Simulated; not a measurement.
Given this structure:

```xyz
2
Lattice="2.8856 0.0000 0.0000 0.0000 2.8856 0.0000 0.0000 0.0000 2.7522" Properties=species:S:1:pos:R:3 pbc="T T T"
Cu    0.0000    0.0000    0.0000
Cu    1.4428    1.4428    1.3761
```

**What would you see if this were drawn?**

The element is copper. The atoms follow space group I4/mmm (No. 139); the Bravais lattice is body-centred tetragonal. The cell holds two atoms. By contacts within bonding range, the coordination numbers are Cu 10. Not all metal-metal contacts are counted.

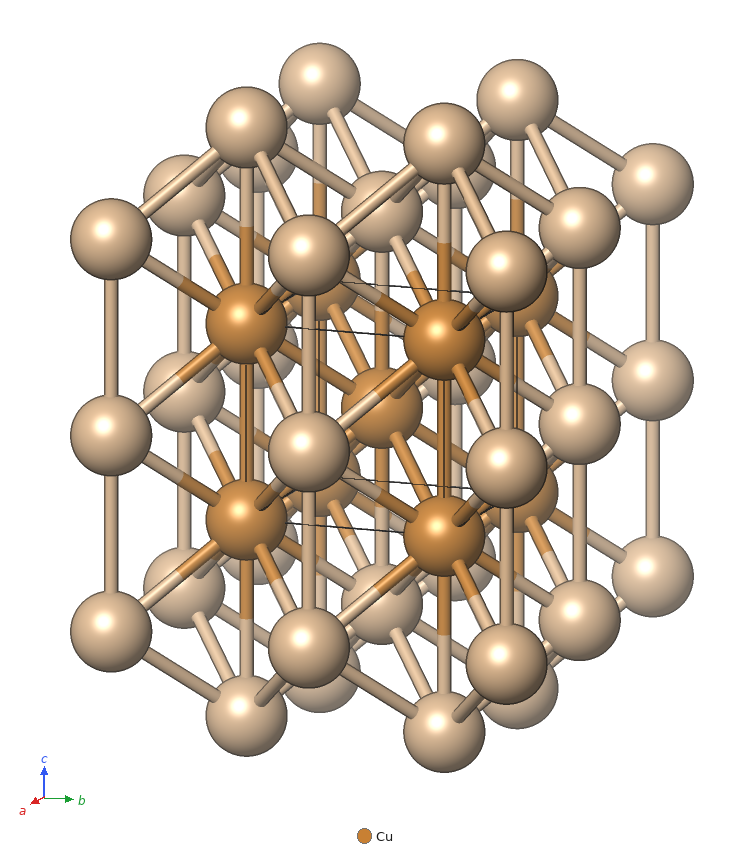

We look at a ball-and-stick model of the crystal slightly off an axis. One conventional unit cell is framed, with atoms on its boundary repeated. Atoms of adjacent cells appear where they bond to atoms in the box, in fainter colours.

Its origin is a structure listed in the Materials Project. Earlier steps of the study, as a rule a relaxation of our own, may have changed the cell and positions, so they can lie some per cent off the listed ones. It was the input of a calculation with the program.

Time and hardware: a run of the PBEsol single point behind this took 0.94 s of wall time on one thread of Arm Neoverse V1, with a peak memory of 0.25 GiB. The host was shared with other jobs. The program was a development build.
